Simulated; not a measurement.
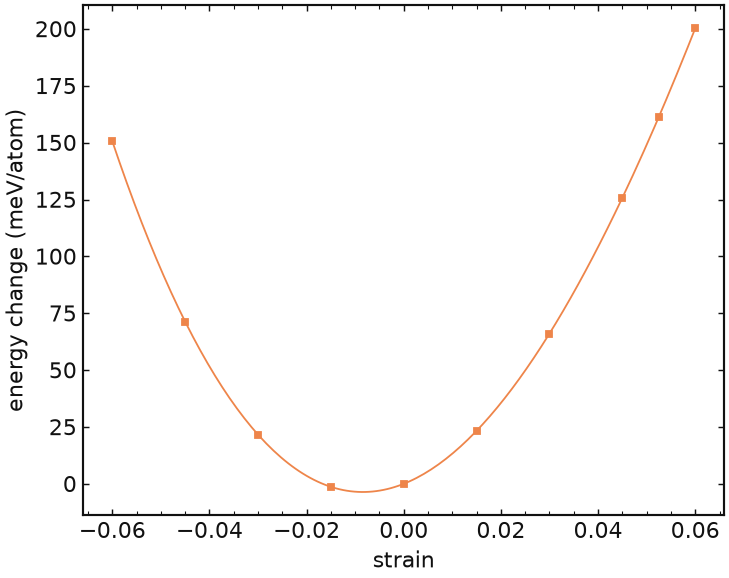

Plotted: energy change against strain.

Calculation: homogeneous strain of a crystal along one Voigt pattern with engineering shear, fractional coordinates fixed, by plane-wave density functional theory with PAW datasets, free energies less that of the undisturbed cell, pressure positive in compression; scalar-relativistic. Level: PBEsol, no spin polarisation.

For which of these solids was it computed?
A. W, Im-3m (No. 229), 16.3 Å³/atom, strain pattern [0, 0, 0, 0, 1, 0]
B. HfN, F-43m (No. 216), 14.8 Å³/atom, strain pattern [1, 0, 0, 0, 0, 0]
C. Ta, Im-3m (No. 229), 18.0 Å³/atom, strain pattern [1, 1, 0, 0, 0, 0]

C, Ta: energy change from −1 meV/atom to 200 meV/atom. The others give: W, energy change from 0.00 meV/atom to 66.76 meV/atom; HfN, energy change from −3.94 meV/atom to 38.80 meV/atom.

For HfN, limits of the calculation: no spin polarisation, a magnetic state may lie lower; reference crystal is not relaxed.

For Ta, limits of the calculation: reference crystal is not relaxed.

For W, limits of the calculation: reference crystal is not relaxed.

Timing: 29 of the runs behind this (PBEsol single point) took 3.4 to 25 s of wall time each (median 15 s), on one thread of various AMD EPYC, Arm Neoverse and Intel Xeon processors. The hosts were shared, so the times are rough. The program was a development build.
